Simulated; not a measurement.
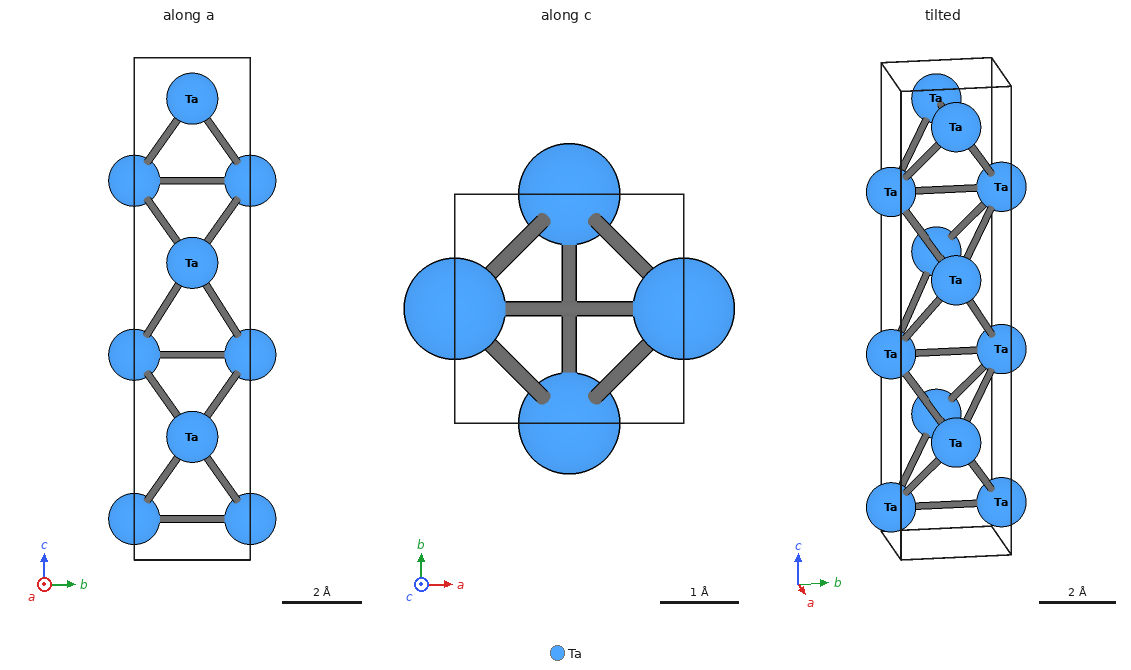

Structure drawing (ball-and-stick), viewed along the a axis, along the c axis and slightly off an axis. The conventional unit cell is drawn as a box. Cell: a = 2.953 Å, b = 2.953 Å, c = 12.777 Å, α = 90.00°, β = 90.00°, γ = 90.00°.

- The element is tantalum.
- The symmetry is that of P4/nmm (No. 129), on a primitive tetragonal lattice.
- The cell holds six atoms.
- The neighbours of Ta are twelve Ta in a distorted cuboctahedral arrangement at about 3.0 to 3.1 Å.
- The bonds build a three-dimensional framework.

Source of the structure: a structure as deposited in the Crystallography Open Database. The crystal was then opened or pressed together across a cut. It was run through an electronic-structure code as a DFT input.

At this level of theory the run's own cell isn't at rest (forces up to 0.8 eV/Å), so its distances can differ from those at equilibrium, the more so the softer the solid.

Cost: the PBEsol single point behind this (6 atoms in its input) took 6.2 s of wall time on 2 threads of AMD EPYC 9R45 (Zen 5), with a peak memory of 0.9 GiB. The host was shared with other jobs. The program was a development build.
